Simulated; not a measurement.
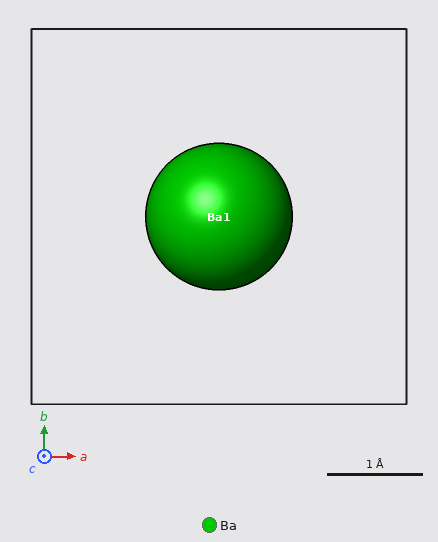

**Figure 1.** The structure as given in the input (ball-and-stick view of the cell of the calculation, along the c axis; atoms are numbered from 1 in the order of the input). Near neighbours in the crystal (not all of them lie inside the picture): Ba has 6 Ba at 3.94 to 3.95 Å.

## Ba: a changed input and its effect

System: Ba (1 atom in the cell).
Method of run A: DFT, PBE, plane waves, PAW, spin-polarised.

The structure derives from a Materials Project entry. Text and figures count atoms from 1; the logs count them from 0 in places.

**Input file, run A**
```yaml
crystal:
  lattice:
    - [3.9480357674, 0.0, 0.0]
    - [0.0, 3.9480357674, 0.0]
    - [0.0, 0.0, 3.9437090481]
  atoms:
    - { symbol: Ba, position: [0.5, 0.5, 0.5] }
basis:
  ecutwfc: "450 eV"
kpoints:
  mp_grid: { grid: [8, 8, 8] }
hamiltonian:
  xc: pbe
scf:
  occupations: { method: gaussian, width: 0.15 }
output:
  forces: true
  eigenvalues: true
  stress: true
magnetization:
  spin_polarized: true
```

Command:
```bash
dft run input.yaml --threads 2 --pin off --max-ram 5120MiB --backend cpu --events-out ev --progress --plain --runs-dir out
```

Hardware: 2 threads of Arm Neoverse V1, 24 GiB of memory available, shared host.

**Output, shortened to warnings, some set-up lines, iterations and results (run A)**
```
Basis set: ecut = 450 eV, 1357 PW (Γ), exchange–correlation on 60×60×60 points (8 copies of the dense FFT grid, shifted against one another)
Symmetry: 16 space group operations
k-points: 75 of 512
Initial density: superposition of atomic densities (chi_scale 0.1, normalization cell)
[...]
SCF iter   1: F=—  HF=-5948.048749 eV  |F-HF|=—  |Δ(HF+E_count)|=         —  Δρ=1.73e-2 (↑1.73e-2 ↓1.65e-2)  dr2=6.84e-2  dr2_m=1.47e-1  M=1.947 μB ∫|m|=1.947 μB  …
SCF iter   2: F=—  HF=-5948.932042 eV  |F-HF|=—  |Δ(HF+E_count)|=         —  Δρ=7.89e-3 (↑7.89e-3 ↓7.50e-3)  dr2=1.65e-2  dr2_m=2.74e-2  M=1.141 μB ∫|m|=1.141 μB  β_m=0.30  …
SCF iter   3: F=—  HF=-5948.976245 eV  |F-HF|=—  |Δ(HF+E_count)|=   4.42e-2  Δρ=6.58e-3 (↑6.58e-3 ↓6.29e-3)  dr2=8.35e-3  dr2_m=2.02e-2  M=1.005 μB ∫|m|=1.005 μB  β_m=0.56  …
SCF iter   4: F=—  HF=-5949.148891 eV  |F-HF|=—  |Δ(HF+E_count)|=   1.73e-1  Δρ=4.36e-3 (↑4.36e-3 ↓4.06e-3)  dr2=7.35e-3  dr2_m=9.17e-3  M=0.341 μB ∫|m|=0.341 μB  β_m=0.82  …
SCF iter   5: F=—  HF=-5949.202017 eV  |F-HF|=—  |Δ(HF+E_count)|=   5.31e-2  Δρ=3.08e-3 (↑3.08e-3 ↓2.98e-3)  dr2=3.05e-3  dr2_m=4.80e-3  M=0.149 μB ∫|m|=0.150 μB  β_m=0.91  …
SCF iter   6: F=—  HF=-5949.239102 eV  |F-HF|=—  |Δ(HF+E_count)|=         —  Δρ=2.98e-4 (↑2.98e-4 ↓2.98e-4)  dr2=2.90e-4  dr2_m=0.00e0  M=0.000 μB ∫|m|=0.000 μB  β_m=0.91  …
SCF iter   7: F=—  HF=-5949.239106 eV  |F-HF|=—  |Δ(HF+E_count)|=   4.83e-6  Δρ=5.38e-5 (↑5.38e-5 ↓5.38e-5)  dr2=8.35e-6  dr2_m=0.00e0  M=0.000 μB ∫|m|=0.000 μB  β_m=0.91  …
SCF iter   8: F=—  HF=-5949.239106 eV  |F-HF|=—  |Δ(HF+E_count)|=   5.13e-7  Δρ=1.86e-5 (↑1.86e-5 ↓1.86e-5)  dr2=1.59e-6  dr2_m=0.00e0  M=0.000 μB ∫|m|=0.000 μB  β_m=0.80  …
SCF iter   9: F=-5949.239105 eV  HF=-5949.239105 eV  |F-HF|=1.23e-8  |Δ(HF+E_count)|=   7.20e-7  Δρ=2.82e-6 (↑2.82e-6 ↓2.82e-6)  dr2=1.75e-8  dr2_m=0.00e0  M=0.000 μB …
SCF 1 converged in 9 iterations: F = -5949.239105 eV  dr2 = 1.75e-8
SCF converged after 9 iterations
Magnetization: 0.0000 μB (5.0000 up, 5.0000 down)
Absolute magnetization: 0.0000 μB (∫|ρ↑−ρ↓|)
Spin contamination: 0.0000 ħ² per cell (⟨S²⟩ above its minimum at these occupations)
Per-site moments (μB) at R_I (Å): [(0.0, 1.62677998234125)]
Free energy (F): -5949.239105 eV
Harris-Foulkes:  -5949.239105 eV  (|F-HF|=1.23e-8)
Internal energy: -5949.232388 eV  (E = F + TS)
E sigma→0 (E₀):  -5949.235747 eV
Entropy (-TS):   -0.006717 eV (-6.717 meV/atom)
Fermi energy:    5.936871 eV
--- Per-component energies (eV) ---
  E_band       = -85.610770
  E_kinetic    = 166.764931
  E_local      = -386.063100  (includes V_loc(G=0)·N_el)
  E_nonlocal   = 57.131741
  E_hartree    = 123.090876
  E_xc         = -166.705755
  E_vxc        = -133.861657  (∫ρ·V_xc dr)
  E_paw        = -5225.839292  (= ΣΔE_a)
  E_vpaw       = -35.763172  (= ΣTr[D̂ρ^β])
  E_aug_tail   = -0.000001  (compensation charges beyond the density's cutoff)
  E_ewald      = -517.611788
  E_smearing   = -0.006717  (= −TS)
  E_closure    = -0.000000  (closes the sum)
  Σ components = -5949.239105   (vs F -5949.239105, Δ=0.00e0)
--- Forces (eV/Å), atoms counted from 1 ---
  atom   1  Ba     0.00000000     0.00000000     0.00000000
  max |Σ_I F_I| component: 7.10e-30 eV/Å
--- Stress (GPa, compression-positive) ---
       -0.012527       0.000000       0.000000
        0.000000      -0.012527       0.000000
        0.000000       0.000000       0.020640
  P = ⅓ Tr σ = -0.0015 GPa (-0.015 kbar)
```

The input of run B differs as follows (lines with − go, lines with + come):
```diff
-  ecutwfc: "450 eV"
+  ecutwfc: 420
-magnetization:
-  spin_polarized: true
```

What does this change do to the results?

With the same functional and potentials, run B lies 0.06 meV per atom higher (other lines of the input change too). The SCF takes 6 iterations against 9. The plane waves at Γ go from 1357 to 1213. The two runs start from different initial densities, which also moves the count.

**Output, shortened to warnings, some set-up lines, iterations and results (run B)**
```
Basis set: ecut = 420 eV, 1213 PW (Γ), exchange–correlation on 54×54×54 points (8 copies of the dense FFT grid, shifted against one another)
Symmetry: 16 space group operations
k-points: 75 of 512
Initial density: superposition of atomic densities (neutral atoms: chi_scale 0, normalization atom), corrected by the library's trained network
[...]
SCF iter   1: F=—  HF=-5949.239912 eV  |F-HF|=—  |Δ(HF+E_count)|=         —  Δρ=1.72e-3  dr2=5.31e-3  ethr=1.77e-3  ⟨swp⟩=7.1  Hψ=6286  notcnv=0
SCF iter   2: F=—  HF=-5949.239720 eV  |F-HF|=—  |Δ(HF+E_count)|=   1.93e-4  Δρ=1.28e-3  dr2=3.15e-3  ethr=5.31e-5  ⟨swp⟩=1.1  Hψ=1287  notcnv=0
SCF iter   3: F=—  HF=-5949.239077 eV  |F-HF|=—  |Δ(HF+E_count)|=   6.43e-4  Δρ=5.59e-4  dr2=3.71e-4  ethr=3.15e-5  ⟨swp⟩=2.2  Hψ=895  notcnv=0
SCF iter   4: F=—  HF=-5949.239057 eV  |F-HF|=—  |Δ(HF+E_count)|=   1.97e-5  Δρ=2.00e-4  dr2=3.95e-5  ethr=3.71e-6  ⟨swp⟩=1.6  Hψ=757  notcnv=0
SCF iter   5: F=—  HF=-5949.239041 eV  |F-HF|=—  |Δ(HF+E_count)|=   1.60e-5  Δρ=5.31e-5  dr2=2.30e-6  ethr=3.95e-7  ⟨swp⟩=2.0  Hψ=1056  notcnv=0
SCF iter   6: F=-5949.239041 eV  HF=-5949.239041 eV  |F-HF|=3.71e-8  |Δ(HF+E_count)|=   7.73e-7  Δρ=8.10e-6  dr2=5.86e-8  ethr=1.00e-9  ⟨swp⟩=4.9  Hψ=4660  notcnv=0
SCF 1 converged in 6 iterations: F = -5949.239041 eV  dr2 = 5.86e-8
SCF converged after 6 iterations
Free energy (F): -5949.239041 eV
Harris-Foulkes:  -5949.239041 eV  (|F-HF|=3.71e-8)
Internal energy: -5949.232323 eV  (E = F + TS)
E sigma→0 (E₀):  -5949.235682 eV
Entropy (-TS):   -0.006717 eV (-6.717 meV/atom)
Fermi energy:    5.936880 eV
--- Per-component energies (eV) ---
  E_band       = -85.607268
  E_kinetic    = 166.763345
  E_local      = -386.058439  (includes V_loc(G=0)·N_el)
  E_nonlocal   = 57.129944
  E_hartree    = 123.088433
  E_xc         = -166.705301
  E_vxc        = -133.861013  (∫ρ·V_xc dr)
  E_paw        = -5225.838517  (= ΣΔE_a)
  E_vpaw       = -35.762600  (= ΣTr[D̂ρ^β])
  E_aug_tail   = -0.000002  (compensation charges beyond the density's cutoff)
  E_ewald      = -517.611788
  E_smearing   = -0.006717  (= −TS)
  E_closure    = 0.000000  (closes the sum)
  Σ components = -5949.239041   (vs F -5949.239041, Δ=0.00e0)
--- Forces (eV/Å), atoms counted from 1 ---
  atom   1  Ba     0.00000000     0.00000000     0.00000000
  max |Σ_I F_I| component: 7.10e-30 eV/Å
--- Stress (GPa, compression-positive) ---
       -0.012820       0.000000       0.000000
        0.000000      -0.012820       0.000000
        0.000000       0.000000       0.020486
  P = ⅓ Tr σ = -0.0017 GPa (-0.017 kbar)
```

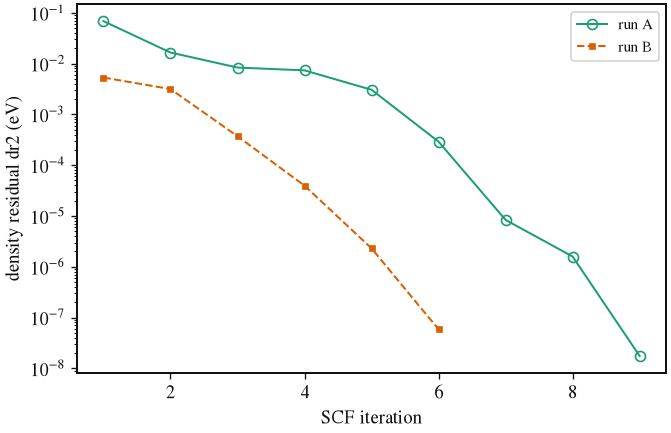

**Figure 2.** Convergence of the two runs: density residual dr2 against the SCF iteration. Run A takes 9 iterations in all, and run B takes 6.

**The two runs side by side**

| quantity | run A | run B |
| --- | --- | --- |
| outcome | converged | converged |
| free energy per atom (eV) | −5949.2391 | −5949.2390 |
| energy per atom, smearing taken to zero (eV) | −5949.2357 | −5949.2357 |
| gap on the mesh (eV) | 0.00 | 0.00 |
| net moment of the cell (μB) | 0.00 | – |
| absolute moment of the cell (μB) | 0.00 | – |
| pressure (GPa) | 0.00 | 0.00 |
| largest force (eV/Å) | 0.000 | 0.000 |
| SCF iterations | 9 | 6 |
| irreducible k-points | 75 | 75 |
| plane waves at Γ | 1357 | 1213 |
| wall time (shared host) | 3.7 s | 1.7 s |

For run A: Warnings: spin is on but no starting moments are given; no lower state was ruled out.
